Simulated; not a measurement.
## Two runs on TaN

System: TaN (C222₁, 4 atoms in the cell).
Method of the first run: DFT PBE, scalar-relativistic, plane waves, PAW, PAW set soft_1, no spin polarisation.

The structure derives from an entry of the Crystallography Open Database. Text and figures count atoms from 1; the logs count them from 0 in places.

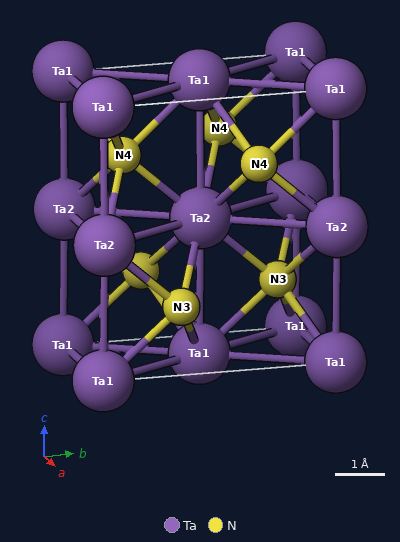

Figure 1. The structure as given in the input (ball-and-stick view of the cell 2 times as large as that of the calculation, set on its symmetry axes, seen slightly off an axis; atoms are numbered from 1 in the order of the input). An atom can appear more than once, as a periodic image.

### The input, the first run
```yaml
crystal:
  lattice:
    - [2.9168996769, 0.0, 0.0]
    - [-1.4584498385, 2.5261092205, 0.0]
    - [0.0, 0.0, 5.9142266377]
  atoms:
    - { symbol: Ta, position: [-0.0171414877, 0.0, 0.0] }
    - { symbol: Ta, position: [0.0171414877, 0.0, 0.5] }
    - { symbol: "N", position: [0.3333333333, 0.6666666667, 0.25] }
    - { symbol: "N", position: [0.6666666667, 0.3333333333, 0.75] }
basis:
  ecutwfc: 520.0
kpoints:
  mp_grid: { grid: [15, 15, 8] }
hamiltonian:
  xc: pbe
  pseudopotentials: { kind: paw, paw: { folder: soft_1 } }
scf:
  occupations: { method: gaussian, width: 0.15 }
output:
  forces: true
  stress: true
  eigenvalues: true
```

Launched with:
```bash
dft run input.yaml --threads 2 --pin off --max-ram 4096MiB --backend cpu --events-out ev --progress --plain --runs-dir out
```

Hardware: 2 threads of Arm Neoverse N1, 98 GiB of memory available, shared host.

### Output, shortened to warnings, some set-up lines, iterations and results (the first run)
```
Basis set: ecut = 520 eV, 1221 PW (Γ), exchange–correlation on 48×48×90 points (8 copies of the dense FFT grid, shifted against one another)
Symmetry: 4 space group operations
k-points: 320 of 1800 (time reversal used)
Initial density: superposition of atomic densities (chi_scale 0.1, normalization cell, long waves kept (reshape's long-wave potential 0.00 eV rms))
[...]
SCF iter   1: F=—  HF=-20638.192290 eV  |F-HF|=—  |Δ(HF+E_count)|=         —  Δρ=4.33e-2  dr2=6.00e-1  ethr=3.10e-3  ⟨swp⟩=4.8  Hψ=28982  notcnv=0
SCF iter   2: F=—  HF=-20638.146904 eV  |F-HF|=—  |Δ(HF+E_count)|=   4.54e-2  Δρ=2.58e-2  dr2=1.41e-1  ethr=1.67e-3  ⟨swp⟩=2.0  Hψ=10603  notcnv=0
SCF iter   3: F=—  HF=-20638.152216 eV  |F-HF|=—  |Δ(HF+E_count)|=   5.31e-3  Δρ=9.13e-3  dr2=2.98e-2  ethr=3.90e-4  ⟨swp⟩=1.0  Hψ=7040  notcnv=0
SCF iter   4: F=—  HF=-20638.150656 eV  |F-HF|=—  |Δ(HF+E_count)|=   1.56e-3  Δρ=1.64e-3  dr2=1.27e-3  ethr=8.28e-5  ⟨swp⟩=2.1  Hψ=10008  notcnv=0
SCF iter   5: F=—  HF=-20638.150695 eV  |F-HF|=—  |Δ(HF+E_count)|=   3.89e-5  Δρ=3.18e-4  dr2=3.83e-5  ethr=3.53e-6  ⟨swp⟩=2.4  Hψ=10421  notcnv=0
SCF iter   6: F=—  HF=-20638.150698 eV  |F-HF|=—  |Δ(HF+E_count)|=   3.95e-6  Δρ=6.89e-5  dr2=2.15e-6  ethr=1.06e-7  ⟨swp⟩=2.0  Hψ=10204  notcnv=0
SCF iter   7: F=-20638.150698 eV  HF=-20638.150698 eV  |F-HF|=2.30e-8  |Δ(HF+E_count)|=   2.09e-7  Δρ=9.48e-6  dr2=4.19e-8  ethr=2.78e-10  ⟨swp⟩=3.4  Hψ=30582  notcnv=0
SCF 1 converged in 7 iterations: F = -20638.150698 eV  dr2 = 4.19e-8
SCF converged after 7 iterations
Free energy (F): -20638.150698 eV
Harris-Foulkes:  -20638.150698 eV  (|F-HF|=2.30e-8)
Internal energy: -20638.138736 eV  (E = F + TS)
E sigma→0 (E₀):  -20638.144717 eV
Entropy (-TS):   -0.011962 eV (-2.991 meV/atom)
Fermi energy:    19.918949 eV
--- Per-component energies (eV) ---
  E_band       = -113.419082
  E_kinetic    = 1046.544049
  E_local      = -1188.284787  (includes V_loc(G=0)·N_el)
  E_nonlocal   = 47.992757
  E_hartree    = 423.569182
  E_xc         = -763.183676
  E_vxc        = -620.563723  (∫ρ·V_xc dr)
  E_paw        = -16865.222432  (= ΣΔE_a)
  E_vpaw       = -246.245313  (= ΣTr[D̂ρ^β])
  E_aug_tail   = 0.000023  (compensation charges beyond the density's cutoff)
  E_ewald      = -3339.553852
  E_smearing   = -0.011962  (= −TS)
  E_closure    = 0.000000  (closes the sum)
  Σ components = -20638.150698   (vs F -20638.150698, Δ=0.00e0)
--- Forces (eV/Å), atoms counted from 1 ---
  atom   1  Ta     0.66398136     0.00000000     0.00000000
  atom   2  Ta    -0.66398136    -0.00000000     0.00000000
  atom   3  N      0.00000000    -0.01269721     0.00000000
  atom   4  N     -0.00000000     0.01269721     0.00000000
  max |Σ_I F_I| component: 0.00e0 eV/Å
--- Stress (GPa, compression-positive) ---
        0.460093       0.000000       0.000000
        0.000000       0.303319       0.000000
        0.000000      -0.000000       0.480181
  P = ⅓ Tr σ = 0.4145 GPa (4.145 kbar)
```

For the second run the input was changed thus:
```diff
-basis:
-  ecutwfc: 520.0
-  mp_grid: { grid: [15, 15, 8] }
+  mp_grid: { grid: [15, 15, 8], shift: [0.5, 0.5, 0.5] }
+  n_extra_bands: 2
```

Predict how the results change.

The free energy of the second run is 1.3 meV per atom higher, the joint effect of these numerical settings. The number of SCF iterations is the same. The irreducible k-points go from 320 to 452. The plane waves at Γ go from 1221 to 847.

### Output, shortened to warnings, some set-up lines, iterations and results (the second run)
```
Warning: crystal.symmetry: narrowed to the stabiliser of the k-point mesh — unitary ops 4 → 2; excluded 2 operations that carry a point of the 15×15×8 mesh (shift [0.5, 0.5, 0.5]) off the mesh (the run samples exactly the mesh kpoints.mp_grid names, as under crystal.symmetry.detect: false, and its converged state has the mesh's symmetry, not the crystal's; ε∞, the Born charges and the force …
Basis set: ecut = 420 eV, 847 PW (Γ), exchange–correlation on 40×40×80 points (8 copies of the dense FFT grid, shifted against one another)
Symmetry: 2 space group operations
k-points: 452 of 1800 (time reversal used)
Initial density: superposition of atomic densities (chi_scale 0.1, normalization cell, long waves kept (reshape's long-wave potential 0.00 eV rms))
[...]
SCF iter   1: F=—  HF=-20638.187725 eV  |F-HF|=—  |Δ(HF+E_count)|=         —  Δρ=4.33e-2  dr2=6.02e-1  ethr=3.10e-3  ⟨swp⟩=4.2  Hψ=39228  notcnv=0
SCF iter   2: F=—  HF=-20638.141646 eV  |F-HF|=—  |Δ(HF+E_count)|=   4.61e-2  Δρ=2.58e-2  dr2=1.40e-1  ethr=1.67e-3  ⟨swp⟩=2.0  Hψ=13483  notcnv=0
SCF iter   3: F=—  HF=-20638.146833 eV  |F-HF|=—  |Δ(HF+E_count)|=   5.19e-3  Δρ=9.21e-3  dr2=3.01e-2  ethr=3.88e-4  ⟨swp⟩=1.0  Hψ=9040  notcnv=0
SCF iter   4: F=—  HF=-20638.145315 eV  |F-HF|=—  |Δ(HF+E_count)|=   1.52e-3  Δρ=1.64e-3  dr2=1.24e-3  ethr=8.35e-5  ⟨swp⟩=2.0  Hψ=13454  notcnv=0
SCF iter   5: F=—  HF=-20638.145371 eV  |F-HF|=—  |Δ(HF+E_count)|=   5.61e-5  Δρ=3.01e-4  dr2=3.92e-5  ethr=3.46e-6  ⟨swp⟩=2.6  Hψ=13976  notcnv=0
SCF iter   6: F=—  HF=-20638.145354 eV  |F-HF|=—  |Δ(HF+E_count)|=   1.69e-5  Δρ=5.83e-5  dr2=1.50e-6  ethr=1.09e-7  ⟨swp⟩=2.0  Hψ=13531  notcnv=0
SCF iter   7: F=-20638.145354 eV  HF=-20638.145354 eV  |F-HF|=2.09e-8  |Δ(HF+E_count)|=   9.04e-8  Δρ=9.58e-6  dr2=4.12e-8  ethr=2.78e-10  ⟨swp⟩=3.3  Hψ=41396  notcnv=0
SCF 1 converged in 7 iterations: F = -20638.145354 eV  dr2 = 4.12e-8
SCF converged after 7 iterations
Free energy (F): -20638.145354 eV
Harris-Foulkes:  -20638.145354 eV  (|F-HF|=2.09e-8)
Internal energy: -20638.132774 eV  (E = F + TS)
E sigma→0 (E₀):  -20638.139064 eV
Entropy (-TS):   -0.012580 eV (-3.145 meV/atom)
Fermi energy:    19.898118 eV
--- Per-component energies (eV) ---
  E_band       = -113.417947
  E_kinetic    = 1046.621244
  E_local      = -1188.288938  (includes V_loc(G=0)·N_el)
  E_nonlocal   = 47.929712
  E_hartree    = 423.570390
  E_xc         = -763.198751
  E_vxc        = -620.582866  (∫ρ·V_xc dr)
  E_paw        = -16865.214518  (= ΣΔE_a)
  E_vpaw       = -246.239298  (= ΣTr[D̂ρ^β])
  E_aug_tail   = 0.001939  (compensation charges beyond the density's cutoff)
  E_ewald      = -3339.553852
  E_smearing   = -0.012580  (= −TS)
  E_closure    = -0.000000  (closes the sum)
  Σ components = -20638.145354   (vs F -20638.145354, Δ=0.00e0)
--- Forces (eV/Å), atoms counted from 1 ---
  atom   1  Ta     0.66408908    -0.00067728     0.00031953
  atom   2  Ta    -0.66408908     0.00067728     0.00031953
  atom   3  N      0.00384931    -0.01485228    -0.00031952
  atom   4  N     -0.00384931     0.01485228    -0.00031952
  max |Σ_I F_I| component: 9.76e-9 eV/Å
--- Stress (GPa, compression-positive) ---
        0.421636      -0.043883       0.000000
       -0.043883       0.159041       0.000000
        0.000000       0.000000       0.683767
  P = ⅓ Tr σ = 0.4215 GPa (4.215 kbar)
```

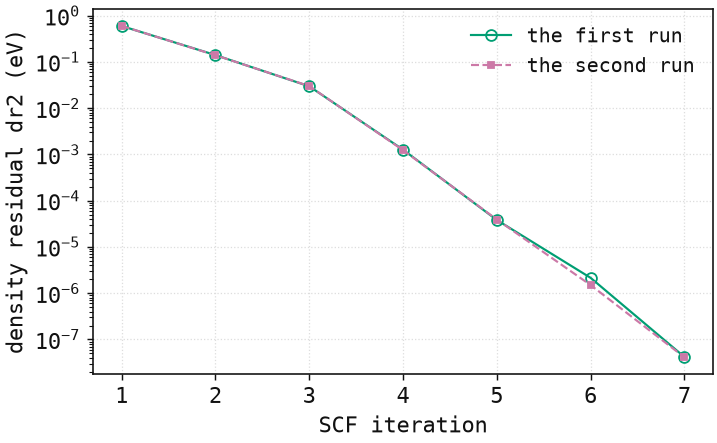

Figure 2. Convergence of the two runs: density residual dr2 against the SCF iteration. The first run takes 7 iterations in all, and the second run takes 7.

### The two runs side by side

| quantity | the first run | the second run |
| --- | --- | --- |
| outcome | converged | converged |
| free energy per atom (eV) | −5159.5377 | −5159.5363 |
| energy per atom, smearing taken to zero (eV) | −5159.5362 | −5159.5348 |
| gap on the mesh (eV) | 0.00 | 0.00 |
| pressure (GPa) | 0.41 | 0.42 |
| largest force (eV/Å) | 0.664 | 0.664 |
| SCF iterations | 7 | 7 |
| irreducible k-points | 320 | 452 |
| plane waves at Γ | 1221 | 847 |
| wall time (shared host) | 31 s | 40 s |

For both runs: Spin–orbit coupling is left out, which matters for Ta. For the second run: Warnings: the k-point mesh lowers the symmetry that the run can use.
